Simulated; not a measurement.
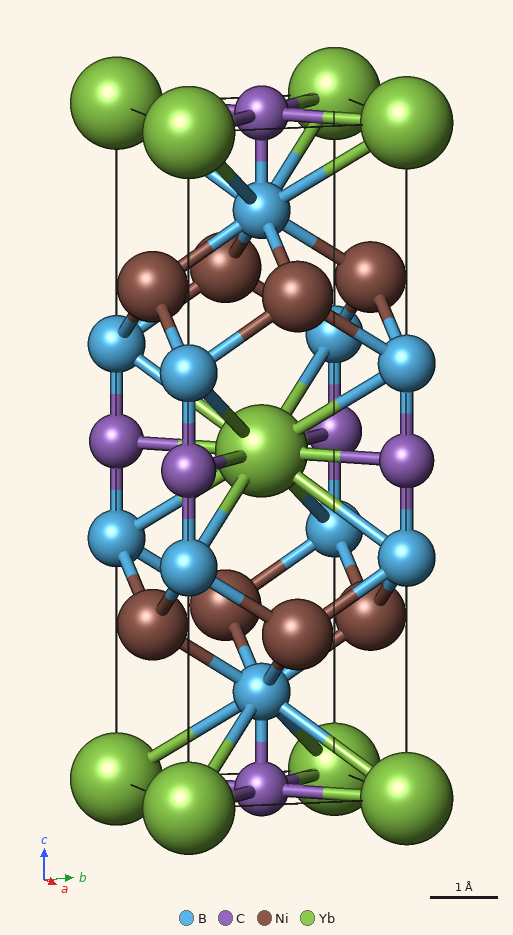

The crystal in a ball-and-stick representation, seen slightly off an axis. The edges of the conventional unit cell are marked.

Bonds shown: B–C up to 1.86 Å, B–Ni up to 2.59 Å, B–Yb up to 3.52 Å, C–Yb up to 3.09 Å (cut-off distances).

Read off the composition.

Answer. YbNi$_{2}$B$_{2}$C. The cell holds 2 Yb, 4 Ni, 4 B, 2 C, counting shared atoms by their share.

What kind of lattice is this?

Answer. Body-centred tetragonal.

Name the space group.

Answer. I4/mmm (No. 139), with B on 4e, C on 2b, Ni on 4d and Yb on 2a.

Is the bonded network molecular, chain-like, layered or three-dimensional?

Answer. The bonds build a three-dimensional framework.

Starting structure: a structure listed in the Materials Project. Earlier steps of the study may have refined or changed the cell and positions. It was set up as input for a calculation with the program.

Time and hardware: the PBEsol phonon run behind this lasted 1.9 min of wall time on 4 threads of Intel Xeon at 2.5 GHz (Skylake/Cascade Lake), with a peak memory of 0.34 GiB. The host was shared, and the program was a development build.
